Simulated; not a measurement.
System: AlRh (space group Pm-3m).

Method: plane-wave DFT, no spin polarisation; energies at scaled volumes of the given cell, shape and fractions fixed, counted from the fit's minimum, third-order Birch-Murnaghan fit. All runs: no spin polarisation.

- k mesh: 6×6×6
- occupations: Fermi–Dirac
- smearing width: 0.05 eV
- potentials: built-in PAW
- wave cutoff: 420 eV
- density cutoff: 1680 eV

What does the calculation give for the pressure against volume, with one curve for each functional? The cases: PBE0; HSE06.

The fitted equilibrium volumes, smallest first, are HSE06 13.100, PBE0 13.107 Å³/atom. The fitted bulk moduli, smallest first, are HSE06 217.3, PBE0 217.8 GPa. For PBE0, the pressure falls from 13.58 GPa at volume 12.40 Å³/atom to −12.25 GPa at 13.99 Å³/atom, and changes sign near 13.11 Å³/atom. For HSE06, the pressure falls from 13.41 GPa at volume 12.40 Å³/atom to −12.28 GPa at 13.99 Å³/atom, and changes sign near 13.10 Å³/atom.

PBE0:
```csv
volume (Å³/atom),pressure (GPa)
12.40,13.58
12.67,8.00
12.93,3.01
13.20,-1.46
13.46,-5.46
13.72,-9.04
13.99,-12.25
```

HSE06:
```csv
volume (Å³/atom),pressure (GPa)
12.40,13.41
12.67,7.85
12.93,2.88
13.20,-1.57
13.46,-5.55
13.72,-9.10
13.99,-12.28
```

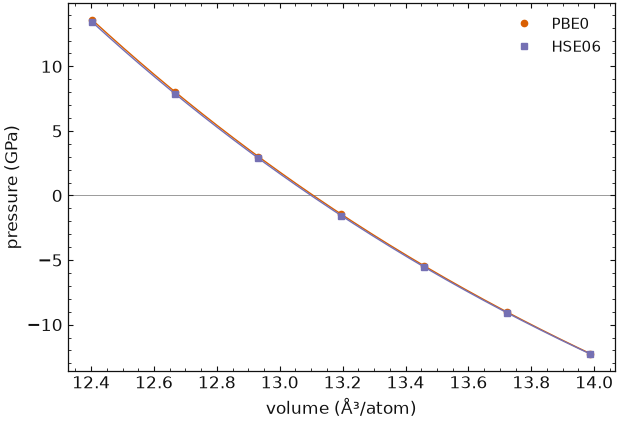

Caveats: coarse k mesh.

Time and hardware: 16 timed runs behind this (inputs of 2 atoms) needed 14 s to 3 min of wall time each (median 25 s), on 2 threads of AMD EPYC 7R13 (Zen 3), plus one NVIDIA H100 GPU for 14 of the runs. The hosts were shared, and the program was a development build.
